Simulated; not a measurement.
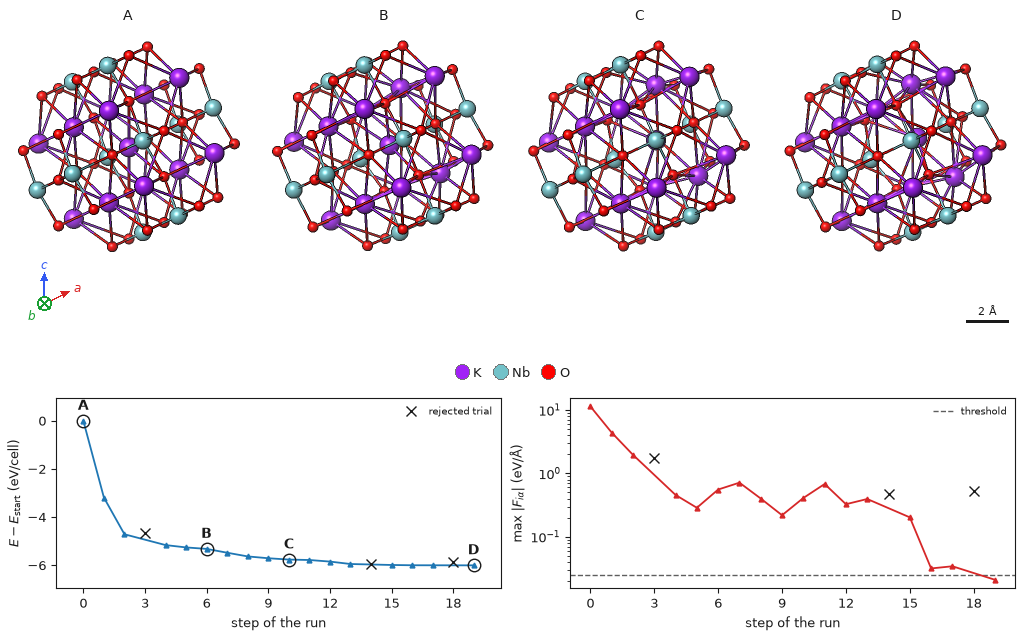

Frames of a relaxation of a defect cell of composition K$_{9}$Nb$_{8}$O$_{23}$, marked on the history of the run. A ball-and-stick model of the atoms within 5.8 Å of the atom that moves most (axes of the cell of the calculation (origin shifted)), seen along the b axis.

Case: K on a O site (c), charge +0, atoms relaxed at the host's cell.

Level of theory: DFT PBE, scalar-relativistic, plane waves, PAW.

Input file:
```yaml
crystal:
  lattice:
    - [0.0, 0.0, -8.4411725844]
    - [7.986165282, 0.0, -4.2205862922]
    - [0.0, -7.986165282, -4.2205862922]
  atoms:
    - { symbol: K, position: [0.496747866, 0.25, 0.25] }
    - { symbol: K, position: [0.996747866, 0.25, 0.25] }
    - { symbol: K, position: [0.246747866, 0.25, 0.75] }
    - { symbol: K, position: [0.746747866, 0.25, 0.75] }
    - { symbol: K, position: [0.246747866, 0.75, 0.25] }
    - { symbol: K, position: [0.746747866, 0.75, 0.25] }
    - { symbol: K, position: [0.496747866, 0.75, 0.75] }
    - { symbol: K, position: [0.996747866, 0.75, 0.75] }
    - { symbol: Nb, position: [0.4878540146, 0.5, 0.5] }
    - { symbol: Nb, position: [0.9878540146, 0.5, 0.5], spin: 0.333 }
    - { symbol: Nb, position: [0.2378540146, 0.5, 0.0] }
    - { symbol: Nb, position: [0.7378540146, 0.5, 0.0] }
    - { symbol: Nb, position: [0.2378540146, 0.0, 0.5], spin: 0.333 }
    - { symbol: Nb, position: [0.7378540146, 0.0, 0.5] }
    - { symbol: Nb, position: [0.4878540146, 0.0, 0.0] }
    - { symbol: Nb, position: [0.9878540146, 0.0, 0.0] }
    - { symbol: K, position: [0.1387004081, 0.25, 0.5], spin: 0.333 }
    - { symbol: O, position: [0.6387004081, 0.25, 0.5] }
    - { symbol: O, position: [0.8887004081, 0.25, 0.0] }
    - { symbol: O, position: [0.3887004081, 0.25, 0.0] }
    - { symbol: O, position: [0.8887004081, 0.75, 0.5] }
    - { symbol: O, position: [0.3887004081, 0.75, 0.5] }
    - { symbol: O, position: [0.1387004081, 0.75, 0.0] }
    - { symbol: O, position: [0.6387004081, 0.75, 0.0] }
    - { symbol: O, position: [0.1387004081, 0.5, 0.25] }
    - { symbol: O, position: [0.6387004081, 0.5, 0.25] }
    - { symbol: O, position: [0.8887004081, 0.5, 0.75] }
    - { symbol: O, position: [0.3887004081, 0.5, 0.75] }
    - { symbol: O, position: [0.8887004081, 0.0, 0.25] }
    - { symbol: O, position: [0.3887004081, 0.0, 0.25] }
    - { symbol: O, position: [0.1387004081, 0.0, 0.75] }
    - { symbol: O, position: [0.6387004081, 0.0, 0.75] }
    - { symbol: O, position: [0.5205968033, 0.0, 0.5] }
    - { symbol: O, position: [0.0205968033, 0.0, 0.5] }
    - { symbol: O, position: [0.2705968033, 0.0, 0.0] }
    - { symbol: O, position: [0.7705968033, 0.0, 0.0] }
    - { symbol: O, position: [0.2705968033, 0.5, 0.5] }
    - { symbol: O, position: [0.7705968033, 0.5, 0.5] }
    - { symbol: O, position: [0.5205968033, 0.5, 0.0] }
    - { symbol: O, position: [0.0205968033, 0.5, 0.0] }
  host:
    lattice:
      - [3.993082641, 0.0, 0.0]
      - [0.0, 3.993082641, 0.0]
      - [0.0, 0.0, 4.2205862922]
    atoms:
      - { symbol: K, position: [0.5, 0.5, 0.506504268] }
      - { symbol: Nb, position: [0.0, 0.0, 0.0242919707] }
      - { symbol: O, position: [0.5, 0.0, 0.9725991839] }
      - { symbol: O, position: [0.0, 0.5, 0.9725991839] }
      - { symbol: O, position: [0.0, 0.0, 0.4588063934] }
basis:
  ecutwfc: 420
  xc_grid: 2
kpoints:
  mp_grid: { grid: [2, 2, 2], shift: [0.0, 0.0, 0.0] }
hamiltonian:
  xc: pbe
scf:
  occupations: { method: gaussian, width: 0.01 }
output:
  forces: true
  stress: false
  eigenvalues: true
  populations: true
  charged_corrections: { defect_position: [0.13870041, 0.25, 0.5] }
magnetization:
  spin_polarized: true
relax:
  adjacent_minimum: "off"
  f_tol: 0.025
  max_steps: 45
```

Run as
```bash
dft run input.yaml --threads 4 --pin off --max-ram 6144MiB --backend cpu --events-out ev --progress --plain --runs-dir out
```

Question: What happens along the run?

Answer: Over 16 accepted moves (19 points after the start) the energy falls by 6.001 eV per cell of the calculation. The largest force component goes from 11 to 0.021 eV/Å. The line search rejected the trial steps at points 3, 14, 18 of the run, counted from 0. The largest move is that of K17, 1.21 Å along +a. Largest moves by element: K 1.21 Å, Nb 0.33 Å, O 0.29 Å. The cell stays as it was. Near-neighbour distances that change, for instance: K17–O18 4.221 → 2.718 Å, Nb14–K17 4.473 → 3.362 Å, K17–O34 2.863 → 3.961 Å, K2–K17 3.011 → 4.026 Å. New near contacts form: K17–O18 (4.22 → 2.72 Å). Near contacts open: K17–O34 (2.86 → 3.96 Å), K17–O38 (2.86 → 3.96 Å). Bond angles that change, for instance: O25–K17–O31 180.0° → 129.0°, O33–K17–O37 85.3° → 135.5°, K1–O18–K3 83.1° → 108.6°. The program noted that the starting moments weren't kept. From step 0 to 6: Nb atoms move most (0.43 Å), energy −5.318 eV per cell of the calculation. From step 6 to 10: K17 moves most (0.63 Å), energy −0.443 eV per cell of the calculation. From step 10 to 19: O18 moves most (0.43 Å), energy −0.240 eV per cell of the calculation.

Limits of the set-up: the k-point mesh may be coarse for a cell with partly filled bands; the periodic images lie only 8.4 Å apart, so the values are limited by the cell's size.

Run time: the PBE relaxation behind this (40 atoms in its input) needed 14 min (wall time) on 4 threads of Arm Neoverse V1, with a peak memory of 2.7 GiB. The machine was shared with other jobs. The program was a development build.
